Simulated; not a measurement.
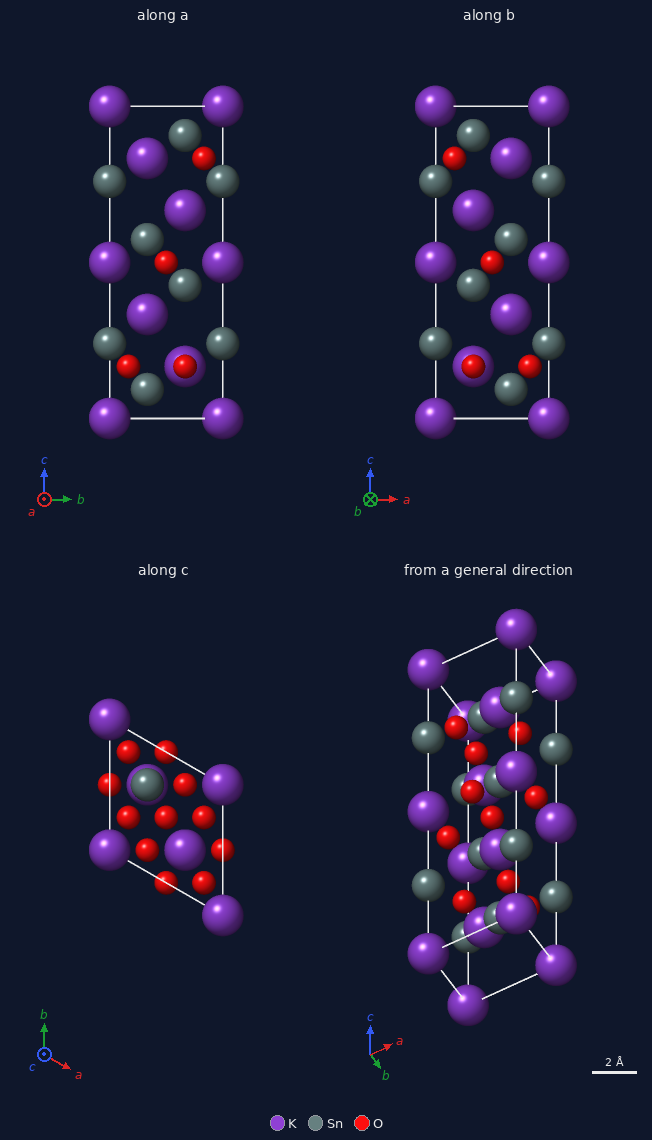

The image is a spheres-only drawing of a crystal, viewed along the a axis, along the b axis, along the c axis and from a general direction. The conventional unit cell is outlined; an atom on or near a face, edge or corner is repeated at each equivalent position.

**What is the chemical formula?**

K2Sn2O3. The cell holds 6 K, 6 Sn, 9 O, counting shared atoms by their share.

**State the lattice type.**

Rhombohedral (trigonal R) lattice; the crystal system is trigonal.

Starting structure: a structure as deposited in the Crystallography Open Database. Earlier steps of the study may have refined or changed the cell and positions. It went into a calculation with the program.

At this level of theory the cell isn't at rest (force components up to 0.9 eV/Å), so its distances can differ from those at equilibrium, the more so the softer the solid.

The PBE single point behind this (7 atoms in its input) took 0.96 s of wall time on 4 threads of AMD EPYC 9B45 (Zen 5), with a peak memory of 0.58 GiB. The host was shared, so the time is rough. The program was a development build.
